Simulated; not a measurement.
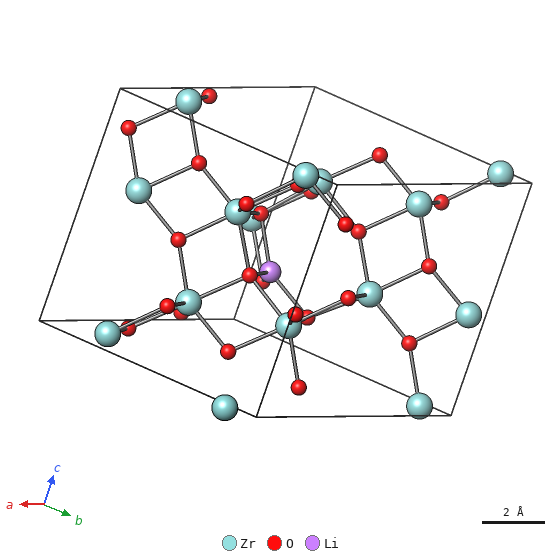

The figure gives a ball-and-stick picture of the atoms, viewed from a general direction. The supercell is drawn as a box. The host is ZrO$_{2}$, in a cell of 30 sites, and the cell is neutral.

Question: What defect is present?

Answer: An interstitial lithium atom. It is bonded to four O at about 1.9 Å. Some metal-metal contacts may not be counted.

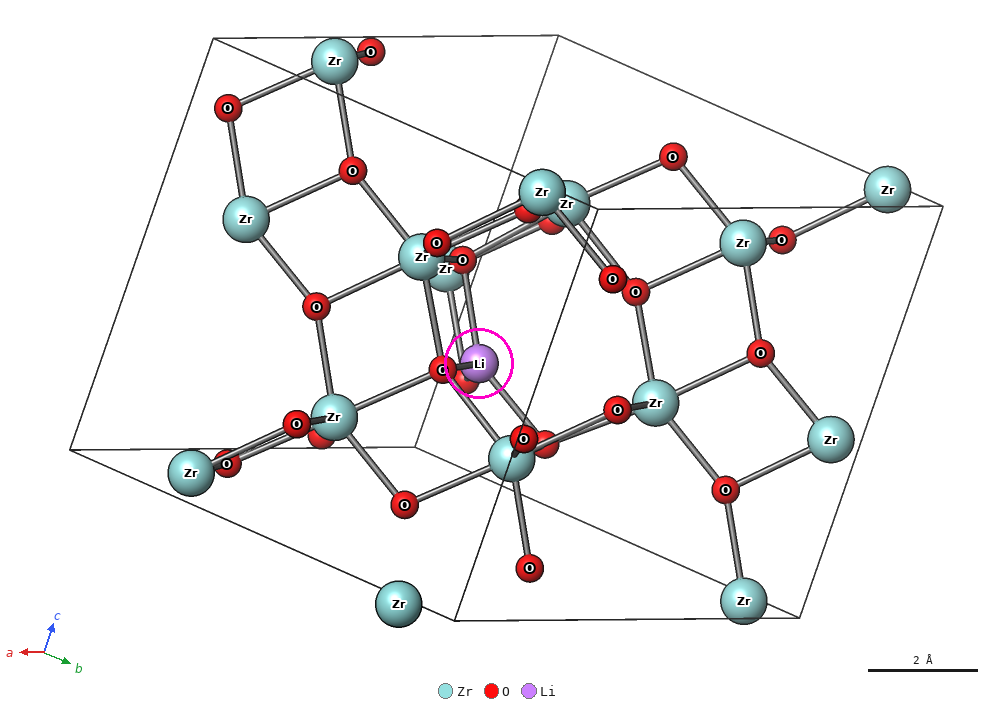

The same cell with a ring at the defect's site.

The atoms were relaxed in the host's cell with DFT PBE, scalar-relativistic, plane waves, PAW.

Timing: the PBE relaxation behind this (31 atoms in its input) took 93 s (wall time) on 4 threads of AMD EPYC 9R45 (Zen 5), with a peak memory of 1.8 GiB. The machine was shared with other jobs. The program was a development build.
